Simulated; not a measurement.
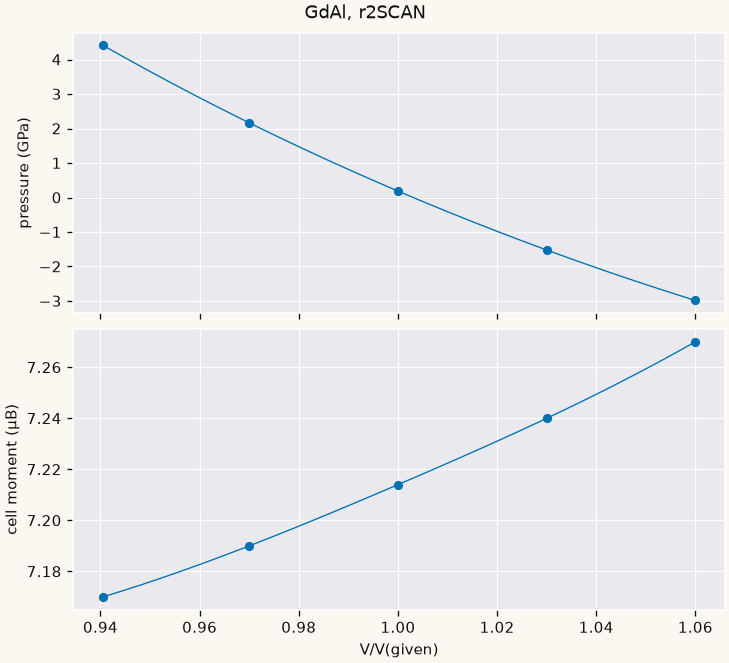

Plotted: pressure and cell moment against V/V(given) for GdAl, space group Pm-3m (No. 221).

Cell as given: a = 3.628 Å, b = 3.628 Å, c = 3.628 Å, α = 90.00°, β = 90.00°, γ = 90.00°; 2 atoms.

Calculation: periodic Kohn-Sham DFT of a crystal at fixed atoms, scaled to the stated factor times the given cell; pressure positive in compression. Level: r2SCAN, collinear spin. The state reached is ferromagnetic.

```
       setting            value
        method  frozen-core PAW
    relativity           scalar
        k mesh         10×10×10
   occupations      Fermi–Dirac
smearing width          0.08 eV
   wave cutoff           500 eV
       PAW set           soft_2
```

V(given) is 23.88 Å³/atom.

Give the values behind the plot as a table.

```tsv
V/V(given)	pressure (GPa)	cell moment (μB)
0.941	4.412	7.170
0.970	2.166	7.190
1.000	0.187	7.214
1.030	-1.522	7.240
1.060	-2.985	7.270
```

Limits of the calculation: PAW files made with PBE; no spin-orbit coupling on heavy atoms; open f shell, the state may not be the lowest.

Time and hardware: 5 timed runs behind this (inputs of 2 atoms) needed 23 to 36 s of wall time each (median 28 s), on one thread (processor not recorded). The program was a development build.
